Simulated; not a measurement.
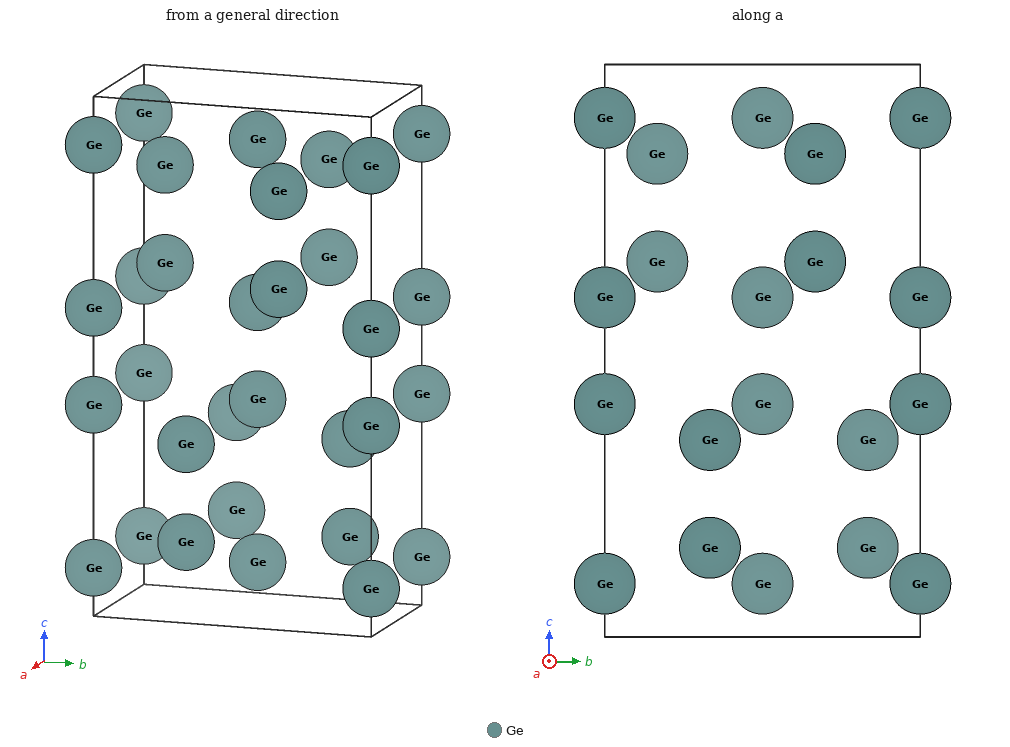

View from a general direction and along the a axis, drawn as a spheres-only model. One conventional unit cell is framed, with atoms on its boundary repeated.

### How many atoms count towards one cell?

16 (germanium), counting shared atoms by their share.

### What kind of lattice is this?

Base-centred orthorhombic.

### Identify the space group.

Cmcm (No. 63), with Ge on 8f and Ge on 8f.

It derives from a structure listed in the Materials Project. The cell was then strained or its atoms displaced on purpose. An electronic-structure calculation with the program was run on it.

Timing: the PBEsol single point behind this (8 atoms in its input) took 37 s on 2 threads of Arm Neoverse V2, with a peak memory of 1.2 GiB. The host was shared, and the program was a development build.
